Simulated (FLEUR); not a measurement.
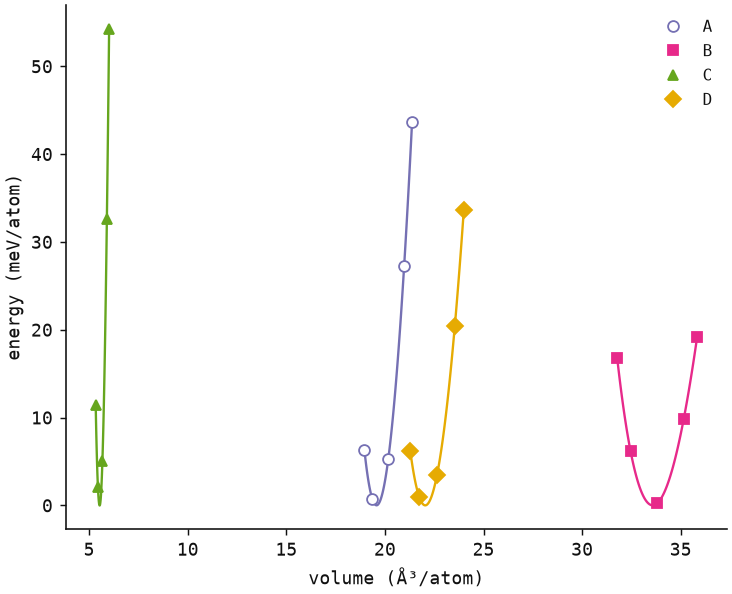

Plotted: energy against volume, with one curve for each element, for C, Ge, Si and Sn (all in space group Fd-3m (No. 227)). The labels are replaced by letters.

How it was computed, with FLEUR MaX-R8.1 (later development tree): all-electron LAPW DFT, no spin polarisation; energies at scaled volumes of the given cell, shape and fractions fixed, counted from the fit's minimum, third-order Birch-Murnaghan fit. Level: BH.

- occupations: Fermi–Dirac
- smearing width: 0.05 eV
- potentials: all electron

Which letter stands for which compound?

A: Si; B: Sn; C: C; D: Ge.

Limits of the calculation: small basis for a fit (C).
